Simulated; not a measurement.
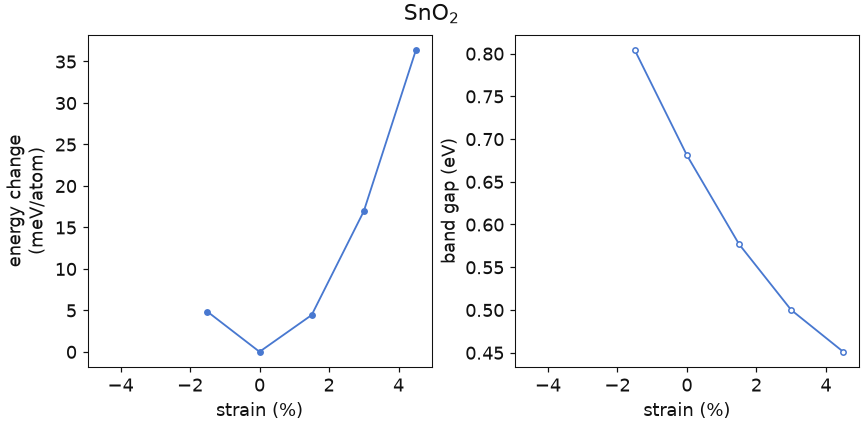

The plot gives the computed energy change and band gap against strain for SnO₂, space group P4_2/mnm (No. 136).

Starting cell:
```xyz
6
Lattice="4.8272 0.0000 0.0000 0.0000 4.8272 0.0000 0.0000 0.0000 3.2382" Properties=species:S:1:pos:R:3 pbc="T T T"
Sn    2.4136    2.4136    1.6191
Sn    0.0000    0.0000    0.0000
O     0.9337    3.8935    1.6191
O     3.8935    0.9337    1.6191
O     1.4799    1.4799    0.0000
O     3.3473    3.3473    0.0000
```

Computed with an electronic-structure code: energy, stress and cell of a relaxed crystal along a series of strains, atoms and what the cell freedom names relaxed within the symmetry; plane waves with PAW datasets, Γ-centred k mesh; energies extrapolated to zero smearing. Level: PBE, no spin polarisation.

- wave cutoff: 420 eV
- k mesh: 6×6×8
- occupations: Gaussian
- smearing width: 0.02 eV
- strain kind: biaxial in the ab plane
- cell freedom: length and tilt of c free

The points at strain −4.5 % and −3.0 % are left out of the plot. What values does the calculation give there?

| strain (%) | energy change (meV/atom) | band gap (eV) |
| --- | --- | --- |
| −4.5 | 46.11 | 1.087 |
| −3.0 | 19.98 | 0.942 |

Caveats: a crossing between the sampled k points may be missed.

Wall times with 6 atoms in the input: PBE single point, 4.2 s on one thread of AMD EPYC 7R13 (Zen 3); PBE cell relaxation (6 runs), 22 to 26 s each on one thread of Intel Xeon 6975P-C (Granite Rapids). Each time covers all that its run computed. The hosts were shared, so the times are rough. The program was a development build.
